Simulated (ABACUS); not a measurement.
Single-point calculation at one volume of an equation of state, with input and output: WO3 (part 2 of 2)

WO3 (Pm-3m, 4 atoms in the cell); Kohn-Sham DFT of a periodic cell, PBEsol, PseudoDojo NC SR 0.5 PBE stringent, no spin polarisation (ABACUS 3.10.1); cutoff 1251.72 eV, 6×6×6 k-mesh, fermi-dirac of 0.05 eV. The structure derives from a Materials Project entry. It belongs to a series of runs on one base structure; here: volume scaled by 0.98.

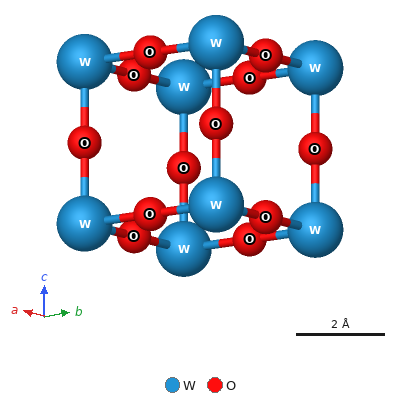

The input geometry (ball-and-stick view of the cell of the calculation, seen at an oblique angle). An atom can appear more than once, as a periodic image.

The program's output, continued
```
----------------------------------------------------------
 E_KohnSham     -250.7317387719      -3411.3803167457
 E_Harris       -250.7771963641      -3411.9987990168
 E_Fermi        0.4812220604         6.5473620252
----------------------------------------------------------

 PW ALGORITHM --------------- ION=   1  ELEC=   7--------------------------------

 Density error is 8.10565123481e-05
                          Error Threshold = 6.0617443396e-07
----------------------------------------------------------
     Energy           Rydberg                 eV
----------------------------------------------------------
 E_KohnSham     -250.7317328392      -3411.3802360270
 E_Harris       -250.7641399243      -3411.8211570399
 E_Fermi        0.4811934033         6.5469721244
----------------------------------------------------------

 PW ALGORITHM --------------- ION=   1  ELEC=   8--------------------------------

 Density error is 1.27801073546e-05
                          Error Threshold = 2.53301601088e-07
----------------------------------------------------------
     Energy           Rydberg                 eV
----------------------------------------------------------
 E_KohnSham     -250.7317345782      -3411.3802596869
 E_Harris       -250.7450071619      -3411.5608424525
 E_Fermi        0.4809391998         6.5435135090
----------------------------------------------------------

 PW ALGORITHM --------------- ION=   1  ELEC=   9--------------------------------

 Density error is 2.19328441173e-07
                          Error Threshold = 3.99378354831e-08
----------------------------------------------------------
     Energy           Rydberg                 eV
----------------------------------------------------------
 E_KohnSham     -250.7317366527      -3411.3802879122
 E_Harris       -250.7349754560      -3411.4243540919
 E_Fermi        0.4808127720         6.5417933706
----------------------------------------------------------

 PW ALGORITHM --------------- ION=   1  ELEC=  10--------------------------------

 Density error is 6.13357998447e-08
                          Error Threshold = 6.85401378665e-10
----------------------------------------------------------
     Energy           Rydberg                 eV
----------------------------------------------------------
 E_KohnSham     -250.7317367701      -3411.3802895093
 E_Harris       -250.7313440118      -3411.3749457589
 E_Fermi        0.4807506881         6.5409486756
----------------------------------------------------------

 PW ALGORITHM --------------- ION=   1  ELEC=  11--------------------------------

 Density error is 1.14279593453e-07
                          Error Threshold = 1.91674374515e-10
----------------------------------------------------------
     Energy           Rydberg                 eV
----------------------------------------------------------
 E_KohnSham     -250.7317367634      -3411.3802894179
 E_Harris       -250.7322539617      -3411.3873262616
 E_Fermi        0.4807555983         6.5410154819
----------------------------------------------------------

 PW ALGORITHM --------------- ION=   1  ELEC=  12--------------------------------

 Density error is 3.40672227232e-08
                          Error Threshold = 1.91674374515e-10
----------------------------------------------------------
     Energy           Rydberg                 eV
----------------------------------------------------------
 E_KohnSham     -250.7317367936      -3411.3802898295
 E_Harris       -250.7315585457      -3411.3778646415
 E_Fermi        0.4807511291         6.5409546757
----------------------------------------------------------

 PW ALGORITHM --------------- ION=   1  ELEC=  13--------------------------------

 Density error is 5.74234120327e-10
                          Error Threshold = 1.0646007101e-10
----------------------------------------------------------
     Energy           Rydberg                 eV
----------------------------------------------------------
 E_KohnSham     -250.7317368005      -3411.3802899228
 E_KS(sigma->0) -250.7317289106      -3411.3801825757
 E_Harris       -250.7318072827      -3411.3812488820
 E_band         -25.3807023169       -345.3221707513
 E_one_elec     -121.1205426469      -1647.9295248496
 E_Hartree      73.0734769609        994.2156593394
 E_xc           -57.5763876315       -783.3669420454
 E_Ewald        -145.1082677032      -1974.2992676729
 E_entropy(-TS) -0.0000157797        -0.0002146943
 E_descf        0.0000000000         0.0000000000
 E_exx          0.0000000000         0.0000000000
 E_Fermi        0.4807520515         6.5409672251
----------------------------------------------------------

 charge density convergence is achieved
 final etot is -3411.3802899 eV
 EFERMI = 6.5409672251 eV

 STATE ENERGY(eV) AND OCCUPATIONS    NSPIN == 1
 1/5 kpoint (Cartesian) = 0.0000 0.0000 0.0000 (5449 pws)
       1       -68.3034     0.00925926
       2       -32.6022     0.00925926
       3       -32.6022     0.00925926
       4       -32.6022     0.00925926
       5       -12.2661     0.00925926
       6       -11.4531     0.00925926
       7       -11.4531     0.00925926
       8        3.10612     0.00925926
       9        3.10612     0.00925926
      10        3.10612     0.00925926
      11        5.01155     0.00925926
      12        5.01155     0.00925926
      13        5.01155     0.00925926
      14        5.17268     0.00925926
      15        5.17268     0.00925926
      16        5.17268     0.00925926
      17        6.83331    2.66702e-05
      18        6.83331    2.66702e-05
      19        6.83331    2.66702e-05
      20        12.0834    6.69393e-51

 2/5 kpoint (Cartesian) = 0.044084 0.0000 0.0000 (5418 pws)
       1       -68.3032      0.0555556
       2       -32.6237      0.0555556
       3       -32.6012      0.0555556
       4       -32.6012      0.0555556
       5       -12.1418      0.0555556
       6       -11.4473      0.0555556
       7       -11.2305      0.0555556
       8        2.18325      0.0555556
       9        3.04052      0.0555556
      10        3.04052      0.0555556
      11        4.27111      0.0555556
      12        4.27111      0.0555556
      13        4.43607      0.0555556
      14        4.93130      0.0555556
      15        5.12575      0.0555556
      16        5.12575      0.0555556
      17        6.84795    0.000119509
      18        8.03432    5.93731e-15
      19        8.03432    5.93731e-15
      20        12.0869    3.74691e-50

 3/5 kpoint (Cartesian) = 0.088168 0.0000 0.0000 (5454 pws)
       1       -68.3029      0.0555556
       2       -32.6663      0.0555556
       3       -32.5992      0.0555556
       4       -32.5992      0.0555556
       5       -12.0054      0.0555556
       6       -11.4356      0.0555556
       7       -10.5633      0.0555556
       8       0.108658      0.0555556
       9        2.76244      0.0555556
      10        2.76244      0.0555556
      11        3.66314      0.0555556
      12        3.66314      0.0555556
      13        3.86760      0.0555556
      14        4.77566      0.0555556
      15        5.13386      0.0555556
      16        5.13386      0.0555556
      17        6.87746    6.62947e-05
      18        9.69691    2.15042e-29
      19        9.69691    2.15042e-29
      20        12.0937    3.26678e-50

 4/5 kpoint (Cartesian) = 0.13225 0.0000 0.0000 (5406 pws)
       1       -68.3028      0.0277778
       2       -32.6874      0.0277778
       3       -32.5982      0.0277778
       4       -32.5982      0.0277778
       5       -11.9671      0.0277778
       6       -11.4298      0.0277778
       7       -10.1175      0.0277778
       8      -0.929365      0.0277778
       9        2.55943      0.0277778
      10        2.55943      0.0277778
      11        3.54922      0.0277778
      12        3.54922      0.0277778
      13        3.69286      0.0277778
      14        4.70010      0.0277778
      15        5.13895      0.0277778
      16        5.13895      0.0277778
      17        6.89234    2.46221e-05
      18        10.4603    2.51444e-36
      19        10.4603    2.51444e-36
      20        12.0971    1.52609e-50

 5/5 kpoint (Cartesian) = 0.044084 0.044084 0.0000 (5417 pws)
       1       -68.3031       0.111111
       2       -32.6228       0.111111
       3       -32.6225       0.111111
       4       -32.6002       0.111111
       5       -11.9975       0.111111
       6       -11.3063       0.111111
       7       -11.1620       0.111111
       8        2.13530       0.111111
       9        2.17728       0.111111
      10        2.99901       0.111111
      11        3.24501       0.111111
      12        4.01212       0.111111
      13        4.57931       0.111111
      14        4.58775       0.111111
      15        4.68841       0.111111
      16        5.18308       0.111111
      17        7.96134    5.11189e-14
      18        8.12132    2.08457e-15
      19        8.65453    4.87029e-20
      20        12.6825    5.02686e-55

------------------------------------------------------------------------------------------
 TOTAL-FORCE (eV/Angstrom)
------------------------------------------------------------------------------------------
                        W1         0.0000000000         0.0000000000         0.0000000000
                        O1         0.0000000000         0.0000000000         0.0000000000
                        O2         0.0000000000         0.0000000000         0.0000000000
                        O3         0.0000000000         0.0000000000         0.0000000000
------------------------------------------------------------------------------------------

----------------------------------------------------------------
 TOTAL-STRESS (KBAR)
----------------------------------------------------------------
        38.8132976404        -0.0000000000         0.0000000000
        -0.0000000000        38.8132976404        -0.0000000000
         0.0000000000        -0.0000000000        38.8132976404
----------------------------------------------------------------
 TOTAL-PRESSURE: 38.813298 KBAR

 --------------------------------------------
 !FINAL_ETOT_IS -3411.3802899228453498 eV
 --------------------------------------------
```

Standard output
```
ABACUS v3.10.1

               Atomic-orbital Based Ab-initio Computation at UStc

 dft_functional readin is: pbesol
 dft_functional in pseudopot file is: PBE
 Please make sure this is what you need
 dft_functional readin is: pbesol
 dft_functional in pseudopot file is: PBE
 Please make sure this is what you need

%%%%%%%%%%%%%%%%%%%%%%%%%%%%%%%%%%%%%%%%%%%%%%%%%%%%%%%%%%%%%%%%%%%%%%%%%%%%%%%%%%%%%%%%%%%%%%%%%%%%%%%%%
 Warning: the number of valence electrons in pseudopotential > 6 for W: [Xe] 4f14 5d4 6s2
 Pseudopotentials with additional electrons can yield (more) accurate outcomes, but may be less efficient.
 If you're confident that your chosen pseudopotential is appropriate, you can safely ignore this warning.
%%%%%%%%%%%%%%%%%%%%%%%%%%%%%%%%%%%%%%%%%%%%%%%%%%%%%%%%%%%%%%%%%%%%%%%%%%%%%%%%%%%%%%%%%%%%%%%%%%%%%%%%%

 UNIFORM GRID DIM        : 45 * 45 * 45
 UNIFORM GRID DIM(BIG)   : 45 * 45 * 45
 ---------------------------------------------------------
 Self-consistent calculations for electrons
 ---------------------------------------------------------
 SPIN    KPOINTS         PROCESSORS  THREADS
 1       20              4           4
 ---------------------------------------------------------
 Use plane wave basis
 ---------------------------------------------------------
 ELEMENT NATOM       XC
 W       1
 O       3
 ---------------------------------------------------------
 Initial plane wave basis and FFT box
 ---------------------------------------------------------
 -------------------------------------------
 SELF-CONSISTENT :
 -------------------------------------------
 START CHARGE      : atomic
 ITER       ETOT/eV          EDIFF/eV         DRHO     TIME/s
 DA1     -3.40173903e+03   0.00000000e+00   1.4111e+00   0.93
 DA2     -3.40249952e+03  -7.60487692e-01   2.9504e+00   0.75
 DA3     -3.41082594e+03  -8.32641931e+00   6.6993e-02   0.60
 DA4     -3.41114221e+03  -3.16276112e-01   2.5738e-02   0.73
 DA5     -3.41123476e+03  -9.25431337e-02   2.3294e-03   0.63
 DA6     -3.41138032e+03  -1.45558939e-01   1.9398e-04   0.56
 DA7     -3.41138024e+03   8.07187147e-05   8.1057e-05   0.53
 DA8     -3.41138026e+03  -2.36599035e-05   1.2780e-05   0.57
 DA9     -3.41138029e+03  -2.82252997e-05   2.1933e-07   0.59
 DA10    -3.41138029e+03  -1.59704124e-06   6.1336e-08   0.79
 DA11    -3.41138029e+03   9.13548922e-08   1.1428e-07   0.66
 DA12    -3.41138029e+03  -4.11583093e-07   3.4067e-08   0.71
 DA13    -3.41138029e+03  -9.33479295e-08   5.7423e-10   0.88
----------------------------------------------------------------
 TOTAL-STRESS (KBAR)
----------------------------------------------------------------
        38.8132976404        -0.0000000000         0.0000000000
        -0.0000000000        38.8132976404        -0.0000000000
         0.0000000000        -0.0000000000        38.8132976404
----------------------------------------------------------------
 TOTAL-PRESSURE: 38.813298 KBAR
```

The run was set up as follows.

Input file
```python
"""ABACUS run from a structure file: ASE reads it, the script writes STRU, KPT and INPUT."""
import re
import subprocess
from ase.io import read
from ase.units import Bohr

atoms = read("POSCAR")
atoms = atoms[(-atoms.numbers).argsort(kind="stable")]  # ABACUS lists atoms element by element
pseudo = {'W': 'W.upf', 'O': 'O.upf'}
orbital = {}
magmoms = None
kmesh = [6, 6, 6]
params = {
    'suffix': 'WO3',
    'calculation': 'scf',
    'basis_type': 'pw',
    'pseudo_dir': './',
    'symmetry': 1,
    'dft_functional': 'pbesol',
    'ecutwfc': 92,
    'pseudo_rcut': 7,
    'nspin': 1,
    'nbands': 20,
    'ks_solver': 'dav',
    'smearing_method': 'fd',
    'smearing_sigma': 0.00367493,
    'scf_thr': 1e-08,
    'scf_nmax': 100,
    'mixing_type': 'broyden',
    'mixing_beta': 0.7,
    'cal_force': 1,
    'cal_stress': 1,
    'kpar': 4,
}

symbols = atoms.get_chemical_symbols()
elements = list(dict.fromkeys(symbols))
lines = ["ATOMIC_SPECIES"] + [f"{e} {atoms.get_masses()[symbols.index(e)]:.4f} {pseudo[e]}" for e in elements]
if orbital:
    lines += ["", "NUMERICAL_ORBITAL"] + [orbital[e] for e in elements]
lines += ["", "LATTICE_CONSTANT", f"{1 / Bohr:.10f}", "", "LATTICE_VECTORS"]
lines += [" ".join(f"{x:.10f}" for x in v) for v in atoms.cell]
lines += ["", "ATOMIC_POSITIONS", "Direct"]
for e in elements:
    lines += ["", e, "0.0", str(symbols.count(e))]
    for i, p in enumerate(atoms.get_scaled_positions(wrap=False)):
        if symbols[i] == e:
            mag = "" if magmoms is None else " mag " + " ".join(str(x) for x in (magmoms[i] if isinstance(magmoms[i], list) else [magmoms[i]]))
            lines.append(" ".join(f"{x:.10f}" for x in p) + " 1 1 1" + mag)
open("STRU", "w").write("\n".join(lines) + "\n")
open("KPT", "w").write("K_POINTS\n0\nGamma\n%d %d %d 0 0 0\n" % tuple(kmesh))
open("INPUT", "w").write("INPUT_PARAMETERS\n" + "".join(f"{k:<20s}{v}\n" for k, v in params.items()))

done = subprocess.run(['mpirun', '-np', '4', 'abacus'])
if done.returncode:
    raise SystemExit(done.returncode)
log = open("OUT.WO3/running_scf.log").read()
print("final energy (eV):", re.findall(r"FINAL_ETOT_IS (\S+)", log))
```

File POSCAR
```
WO3
1.0
    3.7806589820      0.0000000000      0.0000000000
    0.0000000000      3.7806589820      0.0000000000
    0.0000000000      0.0000000000      3.7806589820
W O
1 3
Direct
    0.0000000000      0.0000000000      0.0000000000
    0.5000000000      0.0000000000      0.0000000000
    0.0000000000      0.5000000000      0.0000000000
    0.0000000000      0.0000000000      0.5000000000
```

File INPUT
```
INPUT_PARAMETERS
suffix              WO3
calculation         scf
basis_type          pw
pseudo_dir          ./
symmetry            1
dft_functional      pbesol
ecutwfc             92
pseudo_rcut         7
nspin               1
nbands              20
ks_solver           dav
smearing_method     fd
smearing_sigma      0.00367493
scf_thr             1e-08
scf_nmax            100
mixing_type         broyden
mixing_beta         0.7
cal_force           1
cal_stress          1
kpar                4
```

File STRU
```
ATOMIC_SPECIES
W 183.8400 W.upf
O 15.9990 O.upf

LATTICE_CONSTANT
1.8897261258

LATTICE_VECTORS
3.7806589820 0.0000000000 0.0000000000
0.0000000000 3.7806589820 0.0000000000
0.0000000000 0.0000000000 3.7806589820

ATOMIC_POSITIONS
Direct

W
0.0
1
0.0000000000 0.0000000000 0.0000000000 1 1 1

O
0.0
3
0.5000000000 0.0000000000 0.0000000000 1 1 1
0.0000000000 0.5000000000 0.0000000000 1 1 1
0.0000000000 0.0000000000 0.5000000000 1 1 1
```

File KPT
```
K_POINTS
0
Gamma
6 6 6 0 0 0
```

Launch command:
```bash
OMP_NUM_THREADS=1 python run_abacus.py > log
```

Key numbers

| quantity | value |
| --- | --- |
| outcome | converged |
| space group (tolerance 0.01 Å) | Pm-3m (221) |
| electrons treated | 32 |
| free energy | −3411.3803 eV |
| Fermi energy | 6.541 eV |
| gap on the k-point mesh | 0.61 eV |
| pressure | 3.88 GPa |
| largest force (length of the vector) | under 0.001 eV/Å |
| hardware | 4 threads of Intel Xeon (Granite Rapids), 32 GiB of memory available, shared host |
| wall time | 11 s (CPU time 40 s) |
| peak memory | 0.48 GiB |

Spin–orbit coupling is left out, which matters for W.
